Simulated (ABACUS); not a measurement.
# Single-point calculation at one volume of an equation of state, with input and output: BN (part 2 of 2)

BN (4 atoms in the cell); Kohn-Sham DFT of a periodic cell, LDA, PseudoDojo NC SR 0.4.1 LDA stringent, no spin polarisation (ABACUS 3.10.1); cutoff 1142.88 eV, 10×10×3 k-mesh, fermi-dirac of 0.05 eV. The structure derives from an entry of the Crystallography Open Database. It belongs to a series of runs on one base structure; here: volume scaled by 0.98.

Geometry of the input (Å; fractional positions):
```
2.4815  0.0000  0.0000
-1.2407  2.1490  0.0000
0.0000  0.0000  6.5912
N  0.6667  0.3333  0.2500
N  0.3333  0.6667  0.7500
B  0.6667  0.3333  0.7500
B  0.3333  0.6667  0.2500
```

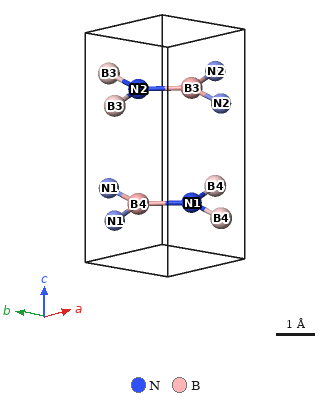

The structure (ball-and-stick view of the cell of the calculation, seen at an oblique angle; neighbours outside the cell are drawn fainter; atoms are numbered from 1 in the order of the input). An atom can appear more than once, as a periodic image.

The program's output, continued:
```
----------------------------------------------------------
     Energy           Rydberg                 eV
----------------------------------------------------------
 E_KohnSham     -53.4639028742       -727.4137164081
 E_Harris       -48.9432020411       -665.9064261248
 E_Fermi        0.3510175451         4.7758387117
----------------------------------------------------------

 PW ALGORITHM --------------- ION=   1  ELEC=   2--------------------------------

 Density error is 0.212296082857
                          Error Threshold = 0.00488838725546
----------------------------------------------------------
     Energy           Rydberg                 eV
----------------------------------------------------------
 E_KohnSham     -53.6378866973       -729.7808877622
 E_Harris       -55.1629966275       -750.5310728894
 E_Fermi        0.5057123280         6.8805692098
----------------------------------------------------------

 PW ALGORITHM --------------- ION=   1  ELEC=   3--------------------------------

 Density error is 0.00600847872995
                          Error Threshold = 0.00132685051786
----------------------------------------------------------
     Energy           Rydberg                 eV
----------------------------------------------------------
 E_KohnSham     -53.6812488057       -730.3708595129
 E_Harris       -53.2707346453       -724.7855278225
 E_Fermi        0.4751229639         6.4643795599
----------------------------------------------------------

 PW ALGORITHM --------------- ION=   1  ELEC=   4--------------------------------

 Density error is 0.000291676034445
                          Error Threshold = 3.75529920622e-05
----------------------------------------------------------
     Energy           Rydberg                 eV
----------------------------------------------------------
 E_KohnSham     -53.6829251466       -730.3936673012
 E_Harris       -53.6673386618       -730.1816022962
 E_Fermi        0.4552803559         6.1944070281
----------------------------------------------------------

 PW ALGORITHM --------------- ION=   1  ELEC=   5--------------------------------

 Density error is 2.03128843928e-05
                          Error Threshold = 1.82297521528e-06
----------------------------------------------------------
     Energy           Rydberg                 eV
----------------------------------------------------------
 E_KohnSham     -53.6829877303       -730.3945187958
 E_Harris       -53.6726985331       -730.2545270859
 E_Fermi        0.4542245923         6.1800426266
----------------------------------------------------------

 PW ALGORITHM --------------- ION=   1  ELEC=   6--------------------------------

 Density error is 3.53174797851e-07
                          Error Threshold = 1.26955527455e-07
----------------------------------------------------------
     Energy           Rydberg                 eV
----------------------------------------------------------
 E_KohnSham     -53.6829905915       -730.3945577243
 E_Harris       -53.6860425194       -730.4360813345
 E_Fermi        0.4550391629         6.1911254287
----------------------------------------------------------

 PW ALGORITHM --------------- ION=   1  ELEC=   7--------------------------------

 Density error is 3.65510208945e-08
                          Error Threshold = 2.20734248657e-09
----------------------------------------------------------
     Energy           Rydberg                 eV
----------------------------------------------------------
 E_KohnSham     -53.6829907221       -730.3945595014
 E_Harris       -53.6818711789       -730.3793273354
 E_Fermi        0.4549211450         6.1895197133
----------------------------------------------------------

 PW ALGORITHM --------------- ION=   1  ELEC=   8--------------------------------

 Density error is 5.29150820546e-10
                          Error Threshold = 2.28443880591e-10
----------------------------------------------------------
     Energy           Rydberg                 eV
----------------------------------------------------------
 E_KohnSham     -53.6829907302       -730.3945596120
 E_KS(sigma->0) -53.6829907302       -730.3945596120
 E_Harris       -53.6830763020       -730.3957238759
 E_band         -2.8716588330        -39.0709228411
 E_one_elec     -15.6098561896       -212.3829891387
 E_Hartree      16.2031905801        220.4557176695
 E_xc           -17.2837793619       -235.1578822970
 E_Ewald        -36.9925457588       -503.3094058458
 E_entropy(-TS) -0.0000000000        -0.0000000000
 E_descf        0.0000000000         0.0000000000
 E_exx          0.0000000000         0.0000000000
 E_Fermi        0.4506798181         6.1318135001
----------------------------------------------------------

 charge density convergence is achieved
 final etot is -730.39455961 eV
 EFERMI = 6.1318135001 eV

 STATE ENERGY(eV) AND OCCUPATIONS    NSPIN == 1
 1/7 kpoint (Cartesian) = 0.0000 0.0000 0.0000 (3085 pws)
       1       -13.0602     0.00666667
       2       -12.7296     0.00666667
       3       -1.80607     0.00666667
       4       0.462680     0.00666667
       5        3.37594     0.00666667
       6        3.37594     0.00666667
       7        3.41442     0.00666667
       8        3.41442     0.00666667
       9        9.70149    6.57821e-34
      10        14.8740    7.76048e-79
      11        16.4497        0.00000
      12        16.4497        0.00000

 2/7 kpoint (Cartesian) = -0.040299 0.023266 0.0000 (3068 pws)
       1       -12.8604      0.0400000
       2       -12.5372      0.0400000
       3       -1.52933      0.0400000
       4       0.710615      0.0400000
       5        2.59318      0.0400000
       6        2.62766      0.0400000
       7        2.99612      0.0400000
       8        3.04077      0.0400000
       9        10.0465    3.97510e-36
      10        14.7599    4.56102e-77
      11        16.2507        0.00000
      12        16.4956        0.00000

 3/7 kpoint (Cartesian) = -0.080597 0.046533 0.0000 (3070 pws)
       1       -12.2758      0.0400000
       2       -11.9755      0.0400000
       3      -0.713512      0.0400000
       4       0.705673      0.0400000
       5       0.756782      0.0400000
       6        1.43204      0.0400000
       7        2.14461      0.0400000
       8        2.19955      0.0400000
       9        10.9453    6.20712e-44
      10        14.1641    6.83137e-72
      11        15.2097    5.65315e-81
      12        15.7938    4.77700e-86

 4/7 kpoint (Cartesian) = -0.12090 0.069799 0.0000 (3096 pws)
       1       -11.3665      0.0400000
       2       -11.1084      0.0400000
       3       -1.51781      0.0400000
       4       -1.43688      0.0400000
       5       0.582569      0.0400000
       6        1.28038      0.0400000
       7        1.34292      0.0400000
       8        2.53552      0.0400000
       9        12.2478    3.01508e-55
      10        12.3856    1.91698e-56
      11        13.0639    2.45760e-62
      12        15.3739    2.12102e-82

 5/7 kpoint (Cartesian) = -0.16119 0.093066 0.0000 (3082 pws)
       1       -10.3203      0.0400000
       2       -10.1399      0.0400000
       3       -3.44646      0.0400000
       4       -3.35515      0.0400000
       5       0.681394      0.0400000
       6       0.748158      0.0400000
       7        2.16269      0.0400000
       8        3.72839      0.0400000
       9        9.98593    1.33552e-35
      10        11.2595    1.15771e-46
      11        13.7159    5.34421e-68
      12        15.0988    5.20100e-80

 6/7 kpoint (Cartesian) = 0.20149 0.34900 0.0000 (3110 pws)
       1       -9.72980      0.0200000
       2       -9.65622      0.0200000
       3       -4.29214      0.0200000
       4       -4.22981      0.0200000
       5       0.470450      0.0200000
       6       0.538558      0.0200000
       7        3.16414      0.0200000
       8        4.24387      0.0200000
       9        8.83080    7.20942e-26
      10        10.3283    7.09654e-39
      11        14.4676    7.88967e-75
      12        15.0042    1.72271e-79

[... levels at 1 further k points ...]

------------------------------------------------------------------------------------------
 TOTAL-FORCE (eV/Angstrom)
------------------------------------------------------------------------------------------
                        N1         0.0000000000         0.0000000000         0.0000000000
                        N2         0.0000000000         0.0000000000         0.0000000000
                        B1         0.0000000000         0.0000000000         0.0000000000
                        B2         0.0000000000         0.0000000000         0.0000000000
------------------------------------------------------------------------------------------

----------------------------------------------------------------
 TOTAL-STRESS (KBAR)
----------------------------------------------------------------
        39.1044668798         0.0000000000         0.0000000000
         0.0000000000        39.1044668770         0.0000000000
        -0.0000000000         0.0000000000        -4.5470552051
----------------------------------------------------------------
 TOTAL-PRESSURE: 24.553960 KBAR

 --------------------------------------------
 !FINAL_ETOT_IS -730.3945596119522179 eV
 --------------------------------------------
```

Standard output:
```
ABACUS v3.10.1

               Atomic-orbital Based Ab-initio Computation at UStc

 dft_functional readin is: pz
 dft_functional in pseudopot file is: SLAPWNOGXNOGC
 Please make sure this is what you need
 dft_functional readin is: pz
 dft_functional in pseudopot file is: SLAPWNOGXNOGC
 Please make sure this is what you need
 UNIFORM GRID DIM        : 27 * 27 * 75
 UNIFORM GRID DIM(BIG)   : 27 * 27 * 75
 ---------------------------------------------------------
 Self-consistent calculations for electrons
 ---------------------------------------------------------
 SPIN    KPOINTS         PROCESSORS  THREADS
 1       28              4           4
 ---------------------------------------------------------
 Use plane wave basis
 ---------------------------------------------------------
 ELEMENT NATOM       XC
 N       2
 B       2
 ---------------------------------------------------------
 Initial plane wave basis and FFT box
 ---------------------------------------------------------
 -------------------------------------------
 SELF-CONSISTENT :
 -------------------------------------------
 START CHARGE      : atomic
 ITER       ETOT/eV          EDIFF/eV         DRHO
 DA1     -7.27413716e+02   0.00000000e+00   7.8214e-01
 DA2     -7.29780888e+02  -2.36717135e+00   2.1230e-01
 DA3     -7.30370860e+02  -5.89971751e-01   6.0085e-03
 DA4     -7.30393667e+02  -2.28077883e-02   2.9168e-04
 DA5     -7.30394519e+02  -8.51494554e-04   2.0313e-05
 DA6     -7.30394558e+02  -3.89285257e-05   3.5317e-07
 DA7     -7.30394560e+02  -1.77709045e-06   3.6551e-08
 DA8     -7.30394560e+02  -1.10543387e-07   5.2915e-10
----------------------------------------------------------------
 TOTAL-STRESS (KBAR)
----------------------------------------------------------------
        39.1044668798         0.0000000000         0.0000000000
         0.0000000000        39.1044668770         0.0000000000
        -0.0000000000         0.0000000000        -4.5470552051
----------------------------------------------------------------
 TOTAL-PRESSURE: 24.553960 KBAR
```

Summary:

```tsv
quantity	value
outcome	converged
space group (tolerance 0.01 Å)	P6₃/mmc (194)
electrons treated	16
free energy	−730.3946 eV
Fermi energy	6.132 eV
gap on the k-point mesh	4.10 eV
pressure	2.46 GPa
largest force (length of the vector)	under 0.001 eV/Å
hardware	4 threads of Intel Xeon @ 2.90GHz (Ice Lake), 64 GiB of memory available, shared host
```
